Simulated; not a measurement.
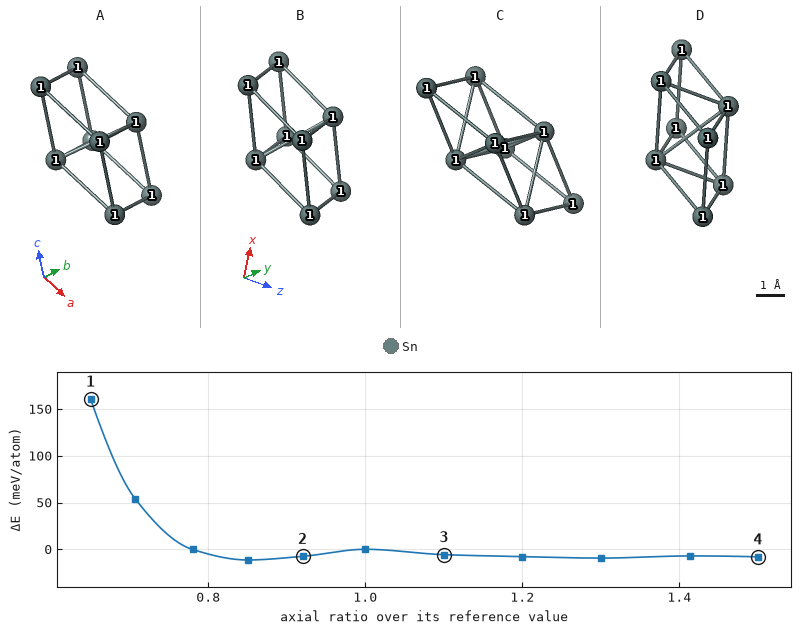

Solid Sn (Im-3m): the ratio of the cell's length along z to its lengths across, counted as 1 for the reference, is changed at fixed volume (a tetragonal or Bain path), with the atoms kept at their fractional coordinates. x, y and z are the Cartesian axes of the input. The frames are shuffled; the numbered points of the plot belong to them. A ball-and-stick model of the cell of the calculation, seen slightly off an axis.

Computed with DFT PBEsol, scalar-relativistic, plane waves, PAW. Settings: plane-wave cutoff 420 eV; k-point mesh 20 × 20 × 20; occupations gaussian; smearing width 0.15 eV; no spin polarisation. Energies (free energies at the smearing named) are counted from the cell as listed in its source, which wasn't relaxed.

### Which frame belongs to which numbered point?

Point 1 is frame D (the relative ratio 0.65, 160.6 meV/atom); 2 is frame B (the relative ratio 0.92, −7.6 meV/atom); 3 is frame A (the relative ratio 1.10, −5.8 meV/atom); 4 is frame C (the relative ratio 1.50, −8.1 meV/atom). Of the computed points the lowest is at the relative ratio 0.85, −11.4 meV/atom. A local maximum lies at 1.00 (0.0 meV/atom). At the ends of the scan the energy is 160.6 meV/atom (0.65) and −8.1 meV/atom (1.50). The unrelaxed reference is under a pressure of −2.2 GPa. The distortion takes the space group from Im-3m to I4/mmm. At the relative ratio 1.50 the cell of the drawing goes a 3.282 → 3.412 Å, b 3.282 → 3.412 Å, c 3.282 → 3.412 Å, α 109.5° → 122.0°, β 109.5° → 122.0°, γ 109.5° → 86.6°.

Timing: 11 of the runs behind this (PBEsol single point) took 5 to 9.2 s of wall time each (median 8.2 s), on one thread of Arm Neoverse V1 (where recorded). Some hosts were shared, and the program was a development build.
